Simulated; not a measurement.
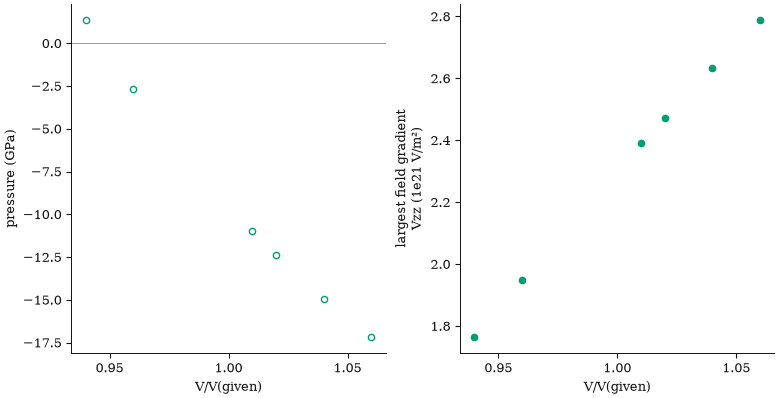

The plot gives the computed pressure and largest field gradient Vzz against V/V(given) for BaTiO₃, space group Pm-3m (No. 221).

Starting cell:
```cif
data_structure
_symmetry_space_group_name_H-M 'P 1'
_symmetry_Int_Tables_number 1
_cell_length_a 4.0073
_cell_length_b 4.0073
_cell_length_c 4.0073
_cell_angle_alpha 90.000
_cell_angle_beta 90.000
_cell_angle_gamma 90.000
_cell_volume 64.35
loop_
_atom_site_label
_atom_site_type_symbol
_atom_site_fract_x
_atom_site_fract_y
_atom_site_fract_z
_atom_site_occupancy
Ba1 Ba 0.50000 0.50000 0.50000 1
Ti1 Ti 0.00000 0.00000 0.00000 1
O1 O 0.50000 0.00000 0.00000 1
O2 O 0.00000 0.50000 0.00000 1
O3 O 0.00000 0.00000 0.50000 1
```

Method: periodic Kohn-Sham DFT of a crystal at fixed atoms, scaled to the stated factor times the given cell; pressure positive in compression. Level: LDA.

- method: frozen-core PAW
- relativity: scalar
- k mesh: 8×8×8
- occupations: Fermi–Dirac
- smearing width: 0.05 eV
- wave cutoff: 420 eV
- PAW set: soft_2

V(given) is 12.87 Å³/atom.

The points at V/V(given) 0.98 and 0.99 are left out of the plot. What values does the calculation give there?

| V/V(given) | pressure (GPa) | largest field gradient Vzz (1e21 V/m²) |
| --- | --- | --- |
| 0.98 | −6.3 | 2.130 |
| 0.99 | −8.0 | 2.219 |

Limits of the calculation: PAW files made with PBE; field gradient without spin-orbit coupling on heavy atoms; no spin-orbit coupling on heavy atoms.

Timing: 8 timed runs behind this (inputs of 5 atoms) needed 2 to 2.3 s of wall time each (median 2.1 s), on 2 threads of Intel Xeon 6975P-C (Granite Rapids). Launch command: `dft run input.yaml --threads 2 --pin off --max-ram 8192MiB --backend cpu --events-out ev --progress --plain --runs-dir out`. The hosts were shared with other jobs. The program was a development build.
